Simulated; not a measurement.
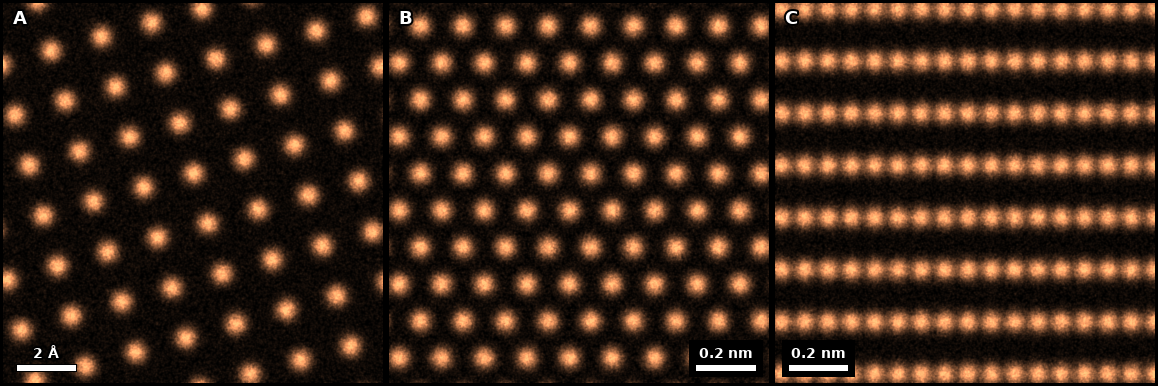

Three views of Co (Fm-3m, No. 225) along different zone axes. Simulation: incoherent imaging, intensity Z^1.7 per atom, probe width 0.50 Å, thin sample. The display is stretched by a gamma of 0.8; percentages refer to the linear signal. Shot noise was added. Atomic positions: a calculation's starting geometry.

```
CELL_PARAMETERS angstrom
3.56880 0.00000 0.00000
0.00000 3.56880 0.00000
0.00000 0.00000 3.56880
ATOMIC_POSITIONS crystal
Co 0.00000 0.00000 0.00000
Co 0.00000 0.50000 0.50000
Co 0.50000 0.00000 0.50000
Co 0.50000 0.50000 0.00000
```

Q: Match the panels to the zone axes [001], [111] and [210].

A is [001]: projected cell 1.78 × 1.78 Å, 90°, plane group p4mm. B is [111]: projected cell 1.46 × 1.46 Å, 120°, plane group p6mm. C is [210]: projected cell 0.80 × 1.78 Å, 90°, plane group p2mm.

Cost: the calculation behind this (2 atoms in its input) took 14 s (wall time) on 4 threads of Arm Neoverse V1, with a peak memory of 0.56 GiB. The host was shared, and the program was a development build.
